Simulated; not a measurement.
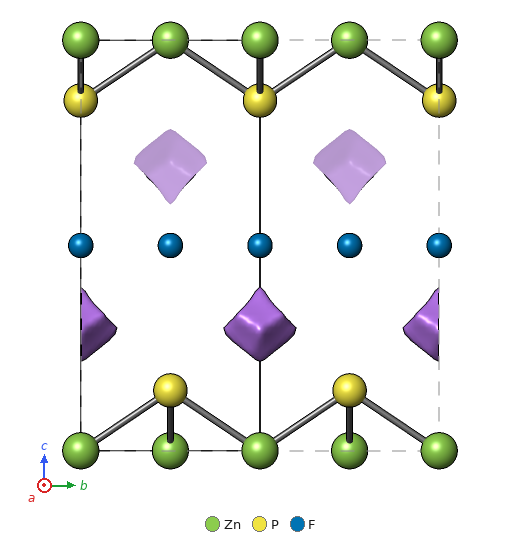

The purple surface encloses the points that the centre of a probe sphere of radius 1.65 Å can occupy in BaZnPF (P4/nmm), computed on a grid of about 0.12 Å (2×2×1 cells shown, view along the a axis; pale faces close the region where the box cuts it).

Hard-sphere model; covalent radii (Cordero): Zn 1.22 Å, P 1.07 Å, F 0.57 Å. The Ba atoms were taken out first, so the holes are those of the remaining framework.

Source of the atomic positions: the end point of a relaxation with DFT, PAW plane waves, r2scan.

```cif
data_structure
_symmetry_space_group_name_H-M 'P4/nmm:1'
_symmetry_Int_Tables_number 129
_cell_length_a 4.1429
_cell_length_b 4.1429
_cell_length_c 9.4896
_cell_angle_alpha 90.000
_cell_angle_beta 90.000
_cell_angle_gamma 90.000
_cell_volume 162.88
loop_
_atom_site_label
_atom_site_type_symbol
_atom_site_symmetry_multiplicity
_atom_site_Wyckoff_symbol
_atom_site_fract_x
_atom_site_fract_y
_atom_site_fract_z
_atom_site_occupancy
Ba1 Ba 2 c 0.50000 0.00000 0.33118 1
Zn1 Zn 2 a 0.50000 0.50000 0.00000 1
P1 P 2 c 0.00000 0.50000 0.14687 1
F1 F 2 b 0.50000 0.50000 0.50000 1
```

### Describe the connectivity of the accessible space.

They are isolated pockets that do not connect across cells.

### What share of the cell can the probe's centre reach?

About 1.7 % of the volume (2.8 Å³ of 162.9 Å³).

### Give the largest included and the largest free sphere.

The largest sphere that fits anywhere has a diameter of 4.43 Å; the largest that can travel through the crystal, about 2.8 Å.

### How does the connectivity change as the probe shrinks?

Below a radius of about 1.41 Å the space forms a two-dimensional network in layers parallel to (001). Below a radius of about 0.36 Å the space forms a three-dimensional network. These are grid estimates, good to about 0.05 Å.

Run time: the run behind this (8 atoms in its input) needed 1.9 min of wall time on 2 threads (processor not recorded). Command: `dft run input.yaml --threads 2 --pin off --max-ram 3584MiB --backend cpu --events-out ev --progress --plain --runs-dir out`. The program was a development build.
